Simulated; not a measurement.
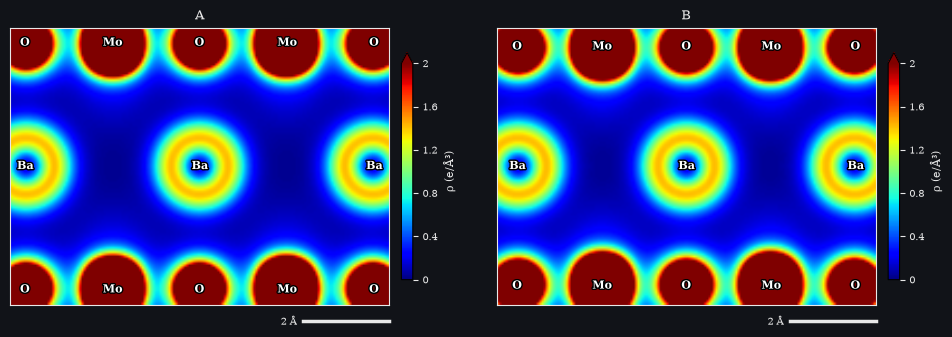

BaMoO$_{3}$. The valence charge density (pseudo) of two cells that differ in size, on the (110) plane of each (indices in the axes of the calculation cell), at one length scale and on one colour scale; one has 12.2 and the other 13.4 Å³ an atom.

Theory: DFT PBE, scalar-relativistic, plane waves, PAW.

In a PAW calculation such maps are meaningful between the atoms, not at the nuclei.

The larger cell:

```yaml
crystal:
  lattice:
    - [4.05967, 0.00000, 0.00000]
    - [0.00000, 4.05967, 0.00000]
    - [0.00000, 0.00000, 4.05967]
  atoms:
    - { symbol: Ba, position: [0.50000, 0.50000, 0.50000] }
    - { symbol: Mo, position: [0.00000, 0.00000, 0.00000] }
    - { symbol: O, position: [0.00000, 0.50000, 0.00000] }
    - { symbol: O, position: [0.00000, 0.00000, 0.50000] }
    - { symbol: O, position: [0.50000, 0.00000, 0.00000] }
```

The smaller cell: a = 3.934 Å, b = 3.934 Å, c = 3.934 Å, α = 90.00°, β = 90.00°, γ = 90.00°.

> Which panel shows the smaller cell, and what does the compression change?

Panel B is the smaller cell, by 9 % in volume. From the larger cell to the smaller, the shortest Ba–O contact goes from 2.87 to 2.78 Å, and the density at its midpoint from 0.18 to 0.22 e/Å³; Mo–O goes from 2.03 to 1.97 Å, and the density at its midpoint from 0.73 to 0.86 e/Å³; the pressure goes from 0.0 to 21 GPa.

Wall-clock times with 5 atoms in the input: PBE single point, 8.6 s; PBE cell relaxation, 29 s. They ran on one thread of Intel Xeon Platinum 8375C (Ice Lake). Launch command: `dft run input.yaml --threads 1 --pin off --max-ram 2560MiB --backend cpu --events-out ev --progress --plain --runs-dir out`. This isn't a like-for-like benchmark. The hosts were shared, so the times are rough. The program was a development build.
